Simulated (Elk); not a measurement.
Here is a crystal structure:

```
Nd As
1.0
     6.03640    0.00000    0.00000
     0.00000    6.03640    0.00000
     0.00000    0.00000    6.03640
Nd As
4 4
Cartesian
  0.0000 0.0000 0.0000
  0.0000 3.0182 3.0182
  3.0182 0.0000 3.0182
  3.0182 3.0182 0.0000
  3.0182 0.0000 0.0000
  3.0182 3.0182 3.0182
  0.0000 0.0000 3.0182
  0.0000 3.0182 0.0000
```

Q: Characterise the structure given above.

A: The stoichiometry is NdAs. The structure has Fm-3m (No. 225) symmetry and a face-centred cubic lattice. Type of structure: rock salt (NaCl type). Atoms per cell: 8 (4 Nd, 4 As). Nd is surrounded by six As in an octahedral arrangement at 3.02 Å. Each As atom has six Nd in an octahedral arrangement at 3.02 Å around it. The bonds build a three-dimensional framework.

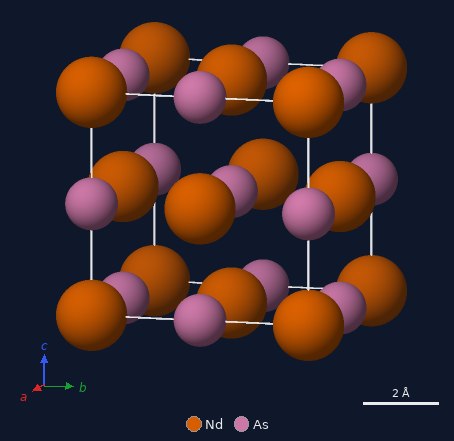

This spheres-only model is shown slightly off an axis. The frame is the conventional unit cell; atoms at its boundary are shown with their periodic copies.

Starting structure: a structure as deposited in the Crystallography Open Database. The cell was then strained or its atoms displaced on purpose. It was set up as input for a calculation with Elk.

The Elk run behind this (2 atoms in its input) lasted 0.02 s of wall time on one thread (processor not recorded). Command: `OMP_NUM_THREADS=1 elk`.
